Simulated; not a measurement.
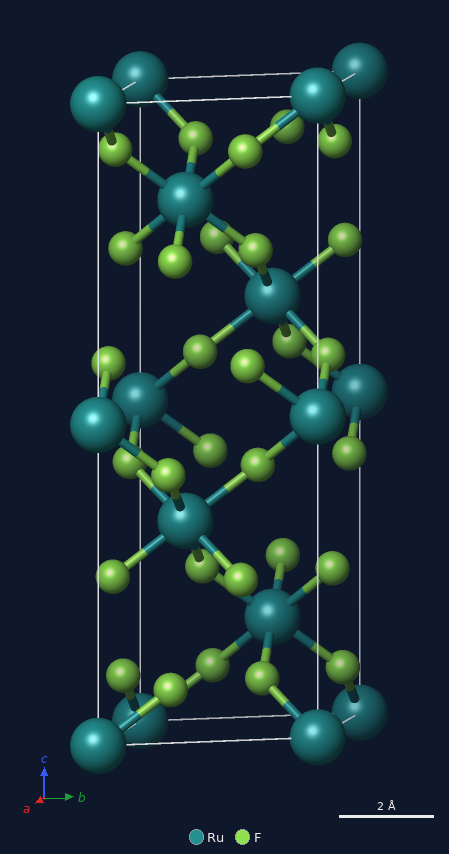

We look at a ball-and-stick model of the crystal slightly off an axis. The frame is the conventional unit cell; atoms at its boundary are shown with their periodic copies.

The composition is RuF₃.

What is the coordination of Ru?

Answer. Each Ru has six F in an octahedral arrangement at about 2.0 Å.

To which atoms is each F bonded?

Answer. Two Ru in a bent arrangement at about 2.0 Å.

How far does the bonding extend?

Answer. The bonds build a three-dimensional framework.

The structure comes from a structure as deposited in the Crystallography Open Database. Earlier steps of the study may have refined or changed the cell and positions. It was run through an electronic-structure code as a DFT input.

Run time: the run behind this (8 atoms in its input) took 25 s (wall time) on 2 threads (processor not recorded). The program was a development build.
